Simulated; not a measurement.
PtSeS and related structures: several calculations on one system

**1. Relaxation**

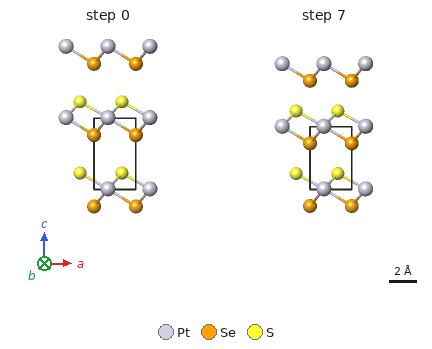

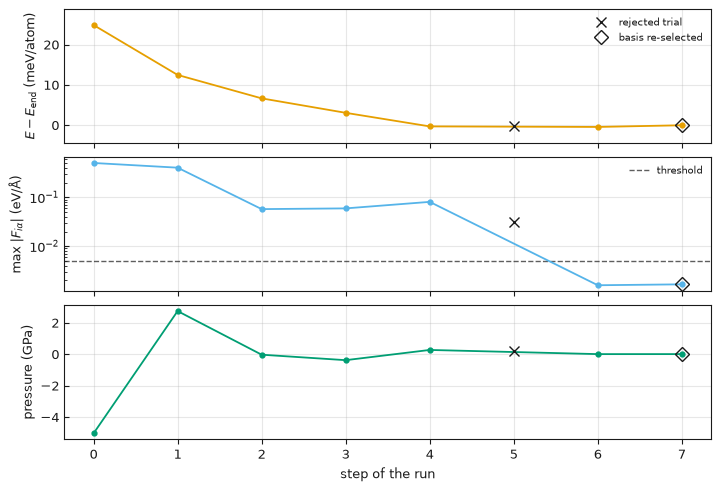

First and last geometry of a relaxation of crystalline PtSeS (set up in P3m1), with the history of the run. Style: ball-and-stick. Shown: the cell of the calculation, repeated 1 × 1 × 2 with one cell outlined, along the b axis.

These are results of an electronic-structure code, DFT PBEsol, scalar-relativistic, plane waves, PAW, not measurements. Settings: plane-wave cutoff 420 eV; k-point mesh 12 × 12 × 8; occupations gaussian; smearing width 0.02 eV; no spin polarisation; cell and atoms relaxed; force threshold 0.005 eV/Å; at most 80 steps.

Read the history and describe the run.

It converged. After 5 accepted moves (7 points after the start) the energy has fallen by 24.9 meV per atom. Largest force component: 0.51 eV/Å at the start, 0.0017 eV/Å at the end. The pressure goes from −5.03 to 0.01 GPa. The line search rejected the trial step at point 5 of the run, counted from 0. At 1 point the geometry stayed and the basis and grid were re-selected for the new cell (energy shift of 0.4 meV per atom at most each time). The largest move relative to the cell is that of the Se atom, 0.12 Å along −c. Largest moves by element: Se 0.12 Å, S 0.12 Å, Pt 0.01 Å. The volume changes by −12.9 %, with a = b 3.682 → 3.667 Å (−0.4 %), c 5.426 → 4.764 Å (−12.2 %). Among the contacts that change: S–Se 3.583 → 3.123 Å, Pt–Se 2.512 → 2.485 Å, Pt–S 2.444 → 2.418 Å. The space group stays P3m1 (No. 156).

```tsv
step	E − E(0), meV/atom	largest force component, eV/Å	pressure, GPa	volume, Å³/atom	note
0	0.00	0.5073	-5.03	21.242	
1	-12.39	0.4065	2.75	19.693	
2	-18.20	0.0575	-0.03	19.867	
3	-21.80	0.0595	-0.37	19.341	
4	-25.17	0.0810	0.28	18.531	
5	-25.17	0.0315	0.24	18.362	rejected
6	-25.30	0.0016	0.01	18.495	
7	-24.88	0.0017	0.01	18.495	same geometry, new basis
```

**2. Relaxation**

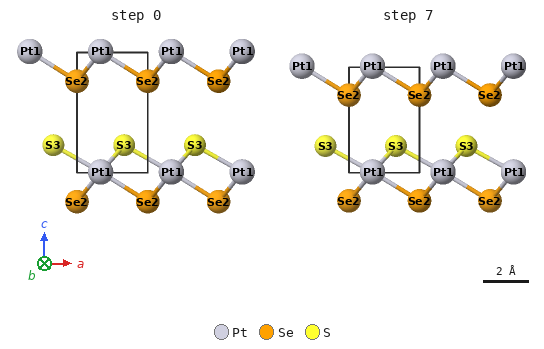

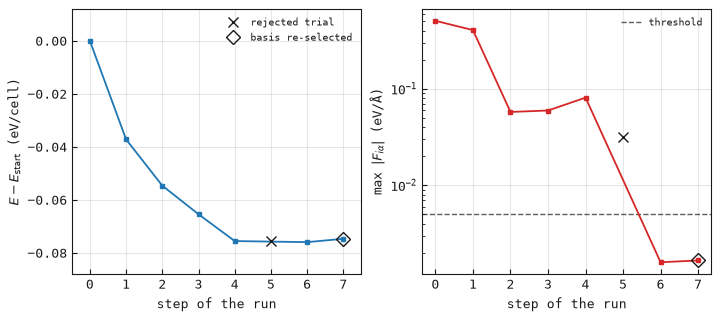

First and last geometry of a relaxation of solid PtSeS (set up in P3m1), with the history of the run. The picture is a ball-and-stick view of the cell of the calculation, repeated 2 × 1 × 1 with one cell outlined, seen along the b axis.

These are results of an electronic-structure code, DFT PBEsol, scalar-relativistic, plane waves, PAW; settings changed, not measurements.

Input file:
```yaml
crystal:
  lattice:
    - [3.6824833998, 0.0, 0.0]
    - [-1.8412416999, 3.1891241733, 0.0]
    - [0.0, 0.0, 5.42638]
  atoms:
    - { symbol: Pt, position: [0.33333333, 0.66666667, 0.008069] }
    - { symbol: Se, position: [0.0, 0.0, 0.76167] }
    - { symbol: S, position: [0.66666667, 0.33333333, 0.230261] }
basis:
  ecutrho_ratio: 4
kpoints:
  mp_grid: { grid: [12, 12, 8] }
hamiltonian:
  xc: pbesol
scf:
  occupations: { method: gaussian, width: 0.02 }
output:
  forces: true
  eigenvalues: true
  stress: true
relax:
  adjacent_minimum: "off"
  f_tol: 0.005
  max_steps: 80
  cell: { stress_tol: 0.05 }
accuracy: medium
```

Command:
```bash
dft run input.yaml --threads 4 --pin off --max-ram 9216MiB --backend cpu --events-out ev --progress --plain --runs-dir out
```

Read the history and describe the run.

It converged. After 5 accepted moves (7 points after the start) the energy has fallen by 74.6 meV per cell of the calculation. The largest force component goes from 0.51 to 0.0017 eV/Å. The pressure goes from −5.03 to 0.01 GPa. The line search rejected the trial step at point 5 of the run, counted from 0. The SCF was repeated once at an unchanged geometry on a basis and grid sized afresh for the cell, which shifted the energy by 1.3 meV per cell of the calculation at most. The atom that moves furthest relative to the cell is Se2 (0.12 Å along −c). By element the largest moves are Se 0.12 Å, S 0.12 Å, Pt 0.01 Å. Cell: a = b 3.682 → 3.667 Å (−0.4 %), c 5.426 → 4.764 Å (−12.2 %). Volume −12.9 %. Among the contacts that change: Se2–S3 3.583 → 3.123 Å, Pt1–Se2 2.512 → 2.485 Å, Pt1–S3 2.444 → 2.418 Å. The space group stays P3m1 (No. 156). The run took 20 s on 4 threads of Intel(R) Xeon(R) 6975P-C (Granite Rapids), with other jobs on the host, peak memory 0.6 GiB.

**3. Vacancy jump**

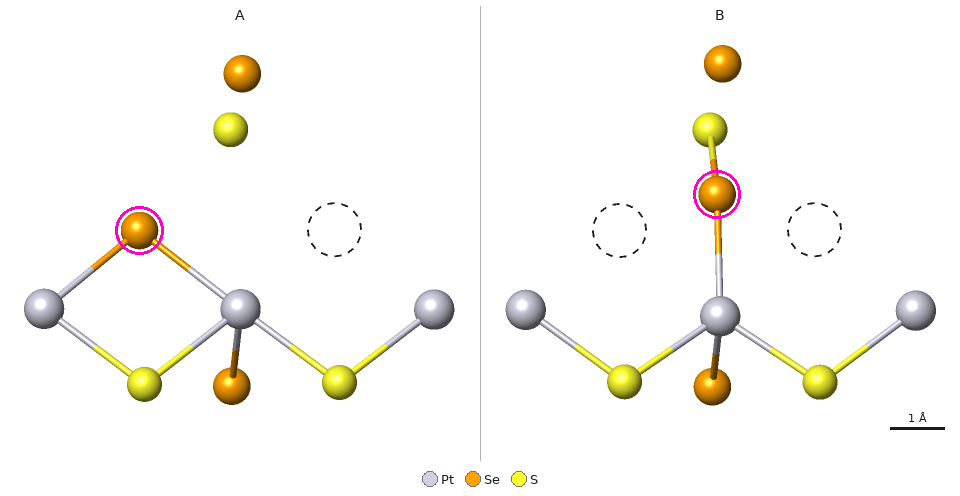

A vacancy jump of selenium in PtSeS (P3m1 phase), in a neutral cell with 23 atoms, whose images lie 7.3 Å apart. One frame is the relaxed vacancy; in the other the neighbouring Se atom (ringed) was set half-way along its jump of 3.67 Å and all atoms were relaxed in the symmetry of that start. Dashed circles mark empty sites. The picture is a ball-and-stick view of the slice 3.8 Å thick through the jump, out to 4.2 Å from its middle, seen across the jump.

All numbers below come from an electronic-structure code, DFT PBEsol, scalar-relativistic, plane waves, PAW. Settings: plane-wave cutoff 420 eV; k-point mesh 6 × 6 × 4; occupations gaussian; smearing width 0.1 eV; no spin polarisation; atoms relaxed in a fixed cell; force threshold 0.02 eV/Å.

Q: Which frame is the half-way one, and how far apart are the two in energy?

A: Frame B is the half-way start after relaxation. It lies 2.61 eV above the relaxed vacancy. The atom stays half-way, bowed 0.66 Å off the straight line. The symmetry of the start was kept and can hold it there, so for a path with one hump at the middle this is the barrier or an upper bound to it. There it has 1 S, 1 Pt as nearest neighbours, the closest at 2.35 Å. Both cells are metallic on the mesh.

Limits of the set-up: the periodic images lie only 7.3 Å apart, so the values are limited by the cell's size.
